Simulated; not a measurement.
## Run report: ZrRh, band-structure calculation

System: ZrRh (Pm-3m, 2 atoms in the cell).
Method: DFT LDA, scalar-relativistic, plane waves, PAW, no spin polarisation.

The structure derives from an entry of the Crystallography Open Database.

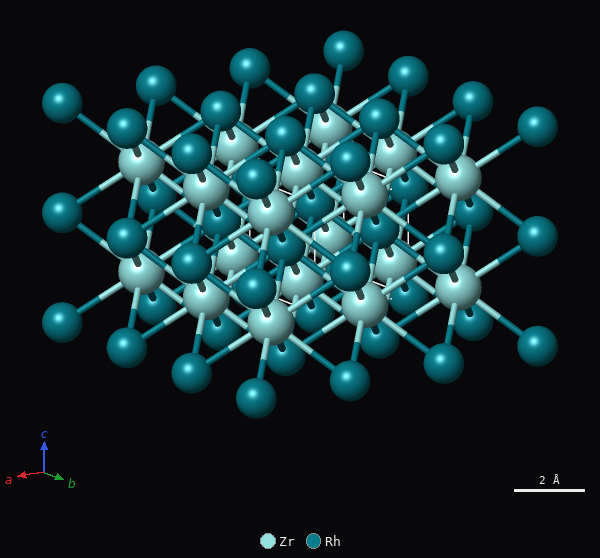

**Figure 1.** The input geometry (ball-and-stick view of the cell of the calculation, repeated 3 × 3 × 2, seen at an oblique angle). Near neighbours in the crystal (not all of them lie inside the picture): Zr has 8 Rh at 2.85 Å; Rh has 8 Zr at 2.85 Å.

Summary

| quantity | value |
| --- | --- |
| outcome | converged |
| space group (tolerance 0.01 Å) | Pm-3m (221) |
| electrons treated | 29 |
| free energy | −10357.5557 eV |
| Fermi energy | 17.754 eV |
| gap on the k-point mesh | none (metallic) |
| pressure | −10.27 GPa |
| largest force (length of the vector) | under 0.001 eV/Å |
| hardware | 1 thread of Arm Neoverse V1, 24 GiB of memory available, shared host |
| wall time | 21 s |
| peak memory | 0.39 GiB |

Notes

The cell is under a tension of 10.3 GPa at this level, so it is not at its volume of zero pressure.

Input file
```yaml
crystal:
  lattice:
    - [3.2948481628, 0.0, 0.0]
    - [0.0, 3.2948481628, 0.0]
    - [0.0, 0.0, 3.2948481628]
  atoms:
    - { symbol: Zr, position: [0.5, 0.5, 0.5] }
    - { symbol: Rh, position: [0.0, 0.0, 0.0] }
basis:
  ecutwfc: 420
kpoints:
  mp_grid: { grid: [14, 14, 14] }
  band_path:
    path:
      - [[0.0, 0.0, 0.0], [0.0, 0.5, 0.0], [0.5, 0.5, 0.0], [0.0, 0.0, 0.0], [0.5, 0.5, 0.5], [0.0, 0.5, 0.0]]
      - [[0.5, 0.5, 0.5], [0.5, 0.5, 0.0]]
    npoints: 14
hamiltonian:
  xc: lda
scf:
  occupations: { method: gaussian, width: 0.1 }
  n_extra_bands: 6
output:
  forces: true
  stress: true
  eigenvalues: true
  populations: true
  dos: { projected: true, de: 0.02, nscf_kmesh: { grid: [21, 21, 21] } }
  bader: true
  write_density: true
  write_potential: true
  elf: true
  volumetric_format: npy
```

Launched with:
```bash
dft run input.yaml --threads 1 --pin off --max-ram 2560MiB --backend cpu --events-out ev --progress --plain --runs-dir out
```

What the program printed
```
scf.n_extra_bands = 6 over 15 filled bands (N_el = 29.0): the run solves 21 bands
Engine: dft, aarch64-unknown-linux-gnu
Pseudopotentials: kind: paw
Pseudopotential: Zr, paw, valence charge 12, recommended cutoff 420 eV (normal), Zr.paw
Pseudopotential: Rh, paw, valence charge 17, recommended cutoff 420 eV (normal), Rh.paw
Functional definition: SPW92
  exchange = slater_x
  correlation = pw_c
Crystal: 2 atoms, lattice volume = 35.769 Å³
Basis set: ecut = 420 eV, 739 PW (Γ)
Bands: 21, of which v1, the nominal top of the filled ones, is band 15 counted from 1 (14 counted from 0)
Symmetry: 48 space group operations
Space group: Pm-3m (ITA 221), of the structure as read, at distance tolerance 3.3e-5 Å
k-points: 120 of 2744
Non-local potential: Zr, projectors of the file, l = 0: 3, l = 1: 2, l = 2: 2, l = 3: 2
Non-local potential: Rh, projectors of the file, l = 0: 3, l = 1: 2, l = 2: 2, l = 3: 1
PAW form: soft (Blöchl's): semilocal exchange-correlation on the pseudo side does not see the compensation charge
PAW frozen core: Zr, regenerated for the run's functional, and the local potential with it (the file was generated under x = pbe(κ = 0.804, μ = 0.2195149727645171), c = pbe(β = 0.06672455060314922))
PAW frozen core: Rh, regenerated for the run's functional, and the local potential with it (the file was generated under x = pbe(κ = 0.804, μ = 0.2195149727645171), c = pbe(β = 0.06672455060314922))
PAW one-centre angular grid: Zr, 590 points (default); XC on 64 Gauss nodes
PAW one-centre angular grid: Rh, 590 points (default); XC on 64 Gauss nodes
Initial density: superposition of atomic densities (neutral atoms: chi_scale 0, normalization atom), corrected by the library's trained network
Initial wavefunctions: pseudopotential atomic-orbital guess
Functional: x = slater, c = lda
SCF iter   1: F=—  HF=-10357.558140 eV  |F-HF|=—  |Δ(HF+E_count)|=         —  Δρ=8.93e-3  dr2=2.55e-2  ethr=1.77e-3  ⟨swp⟩=4.7  Hψ=9844  notcnv=0  defer=1
preconditioner: auto → none  [metal: Δε(μ)=0.009 eV  Ē_g=6.867 eV  σ=0.100 eV  W_gap=0.05  n_scr=6 (ndim 8)  ℏωp=22.4 eV  f_vac=0.000  D(μ)=2.72/eV (n_scr^D=26)  sad-step TF]
SCF iter   2: F=—  HF=-10357.556876 eV  |F-HF|=—  |Δ(HF+E_count)|=   1.26e-3  Δρ=5.22e-3  dr2=9.75e-3  ethr=8.79e-5  ⟨swp⟩=1.0  Hψ=3480  notcnv=0  defer=6
SCF iter   3: F=—  HF=-10357.555688 eV  |F-HF|=—  |Δ(HF+E_count)|=   1.19e-3  Δρ=6.01e-4  dr2=1.28e-4  ethr=3.36e-5  ⟨swp⟩=1.0  Hψ=2377  notcnv=0  defer=6
SCF iter   4: F=—  HF=-10357.555686 eV  |F-HF|=—  |Δ(HF+E_count)|=   2.11e-6  Δρ=1.62e-4  dr2=5.44e-6  ethr=4.40e-7  ⟨swp⟩=2.1  Hψ=3125  notcnv=0  defer=6
SCF iter   5: F=—  HF=-10357.555684 eV  |F-HF|=—  |Δ(HF+E_count)|=   2.28e-6  Δρ=1.83e-5  dr2=6.06e-8  ethr=1.88e-8  ⟨swp⟩=2.0  Hψ=3175  notcnv=0  defer=6
SCF iter   6: F=-10357.555684 eV  HF=-10357.555684 eV  |F-HF|=1.76e-9  |Δ(HF+E_count)|=   3.38e-9  Δρ=3.65e-6  dr2=2.79e-9  ethr=2.09e-10  ⟨swp⟩=8.4  Hψ=15675  notcnv=0
SCF 1 converged in 6 iterations: F = -10357.555684 eV  dr2 = 2.79e-9
  greatest PAW one-centre occupation: 1.000 electrons in one spin orbital (limit 2), on the Rh atom at site 1 (counted from 0), in its partial waves of l = 0
```

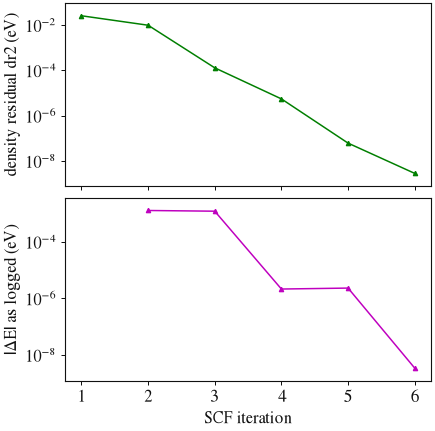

**Figure 2.** Convergence of the self-consistent field: density residual dr2 and size of the energy change against the SCF iteration. The residual falls at every step.

```
NSCF: frozen V_eff on 86 k-points
NSCF: frozen V_eff on 286 k-points
SCF converged after 6 iterations
Free energy (F): -10357.555684 eV
Harris-Foulkes:  -10357.555684 eV  (|F-HF|=1.76e-9)
Internal energy: -10357.541944 eV  (E = F + TS)
E sigma→0 (E₀):  -10357.548814 eV
Entropy (-TS):   -0.013740 eV (-6.870 meV/atom)
Fermi energy:    17.754386 eV
--- Per-component energies (eV) ---
  E_band       = -220.560893
  E_kinetic    = 907.191184
  E_local      = -2487.832288  (includes V_loc(G=0)·N_el)
  E_nonlocal   = 445.210838
  E_hartree    = 871.329915
  E_xc         = -381.331830
  E_vxc        = -469.069529  (∫ρ·V_xc dr)
  E_paw        = -6313.538586  (= ΣΔE_a)
  E_vpaw       = -358.721860  (= ΣTr[D̂ρ^β])
  E_aug_tail   = 0.000776  (compensation charges beyond the density's cutoff)
  E_ewald      = -3399.564837
  E_core_change = 0.992883  (= ΣΔE_core)
  E_smearing   = -0.013740  (= −TS)
  E_closure    = 0.000000  (closes the sum)
  Σ components = -10357.555684   (vs F -10357.555684, Δ=0.00e0)
--- Forces (eV/Å), atoms counted from 1 ---
  atom   1  Zr     0.00000000     0.00000000     0.00000000
  atom   2  Rh    -0.00000000    -0.00000000     0.00000000
  max |Σ_I F_I| component: 3.73e-29 eV/Å
--- Stress (GPa, compression-positive) ---
      -10.271415       0.000000       0.000000
       -0.000000     -10.271415       0.000000
        0.000000       0.000000     -10.271415
  P = ⅓ Tr σ = -10.2714 GPa (-102.714 kbar)
--- Band table (eV; the first three rows and the last of 120) ---
  k-point 0: bands = ["-60.6797", "-31.4129", "-28.6341", "-28.6341", "-28.6341", "-9.2908", "-9.2908", "-9.2908", "10.8156", "12.8579", "12.8579", "15.4453", "15.4453", "15.4453", "18.8085", "18.8085", "21.8646", "21.8646", "21.8646", "25.5347", "25.5347"]
  k-point 1: bands = ["-60.6795", "-31.4120", "-28.6353", "-28.6339", "-28.6339", "-9.3136", "-9.2898", "-9.2898", "10.9169", "12.9025", "12.9307", "15.4364", "15.4364", "15.4679", "18.7159", "18.8446", "21.5465", "21.5465", "21.8136", "25.2161", "25.9558"]
  k-point 2: bands = ["-60.6792", "-31.4093", "-28.6387", "-28.6332", "-28.6332", "-9.3768", "-9.2869", "-9.2869", "11.2127", "13.0341", "13.1367", "15.4137", "15.4137", "15.5327", "18.4519", "18.9348", "20.8645", "20.8645", "21.6702", "24.4451", "26.9458"]
  k-point 119: bands = ["-60.6726", "-31.3103", "-28.6702", "-28.6702", "-28.6702", "-9.6321", "-9.6321", "-9.6321", "14.5354", "14.5354", "14.5354", "15.6008", "15.6008", "15.6008", "16.8028", "16.8028", "22.4234", "22.4234", "23.0874", "26.6040", "26.6040"]
--- Löwdin populations: 2 sites ---
  site symbol       q [e]
     0     Zr     11.7490
     1     Rh     17.0849
  spilling = 0.005729 (of n_electrons = 29.000000)
--- Bader charges: 2 sites ---
  site symbol  charge [e]  shift [e]
     0     Zr      1.3932     0.0001
     1     Rh     -1.3932     0.0001
  estimated error of the sums over rays = 3.6e-4 e
```

File bader_charges.tsv
```
# site	symbol	x_ang	y_ang	z_ang	partial_charge_e	electrons	volume_ang3	relative_density_drop	shared_charge_e	partial_wave_shift_e
# quadrature_error_electrons = 3.6e-4
0	Zr	1.6474	1.6474	1.6474	1.39322	38.60678	14.37	-	1.39322	0.00009
1	Rh	0.0000	0.0000	0.0000	-1.39322	46.39322	21.39	-	-1.39322	0.00009
```

File populations.tsv
```
# site	symbol	l	j	q
# orbitals = lowdin
# n_electrons = 29.000000
# spilling = 0.005729
0	Zr	0_4S	-	1.943343
0	Zr	0_5S	-	0.805538
0	Zr	1_4P	-	5.983700
0	Zr	2_4D	-	3.016394
1	Rh	0_4S	-	1.983879
1	Rh	0_5S	-	0.800621
1	Rh	1_4P	-	5.981849
1	Rh	2_4D	-	8.318521
```

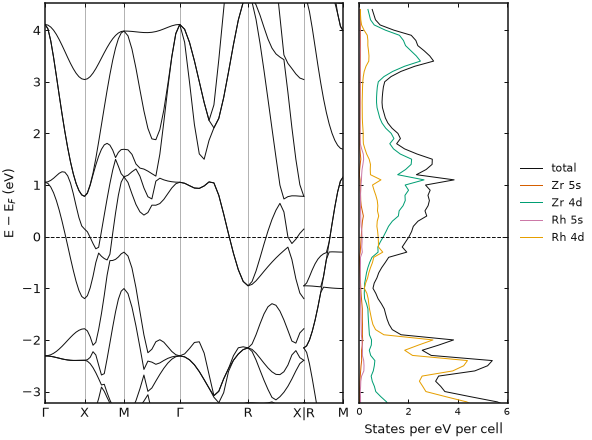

**Figure 3.** Band structure along Γ–X–M–Γ–R–X|R–M and density of states (projected on Löwdin-orthogonalised atomic shells), with energies from the Fermi level. Bands cross the Fermi level: a metal at this level of theory.

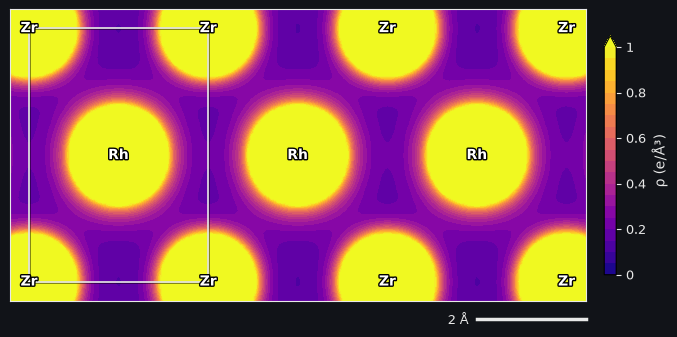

**Figure 4.** Valence pseudo-density on the (011̄) plane of the conventional cell. The section cuts through Zr and Rh sites. Zr–Rh (2.85 Å): the density is about 0.28 e/Å³ at the midpoint. Away from the nuclei the density in this plane falls to 0.15 e/Å³ at its lowest. The plotted fields are those of the smooth pseudo-waves, so they aren't physical inside the PAW spheres.

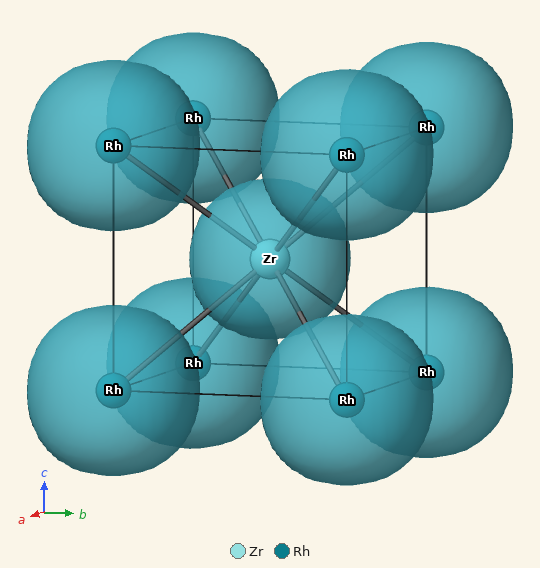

**Figure 5.** Isosurface of the valence electron density at 0.4 e/Å³ (cyan), seen slightly off an axis. Sticks mark near contacts. The outline is the cell set on symmetry axes. At this value the density breaks into separate islands; it holds about 80 % of the electrons treated as valence (semicore included). It is pinched off along the Zr–Rh (2.85 Å) contacts. On the grid the lowest density along these lines, outside the cores, is 0.27 e/Å³ (Zr–Rh, 2.85 Å).
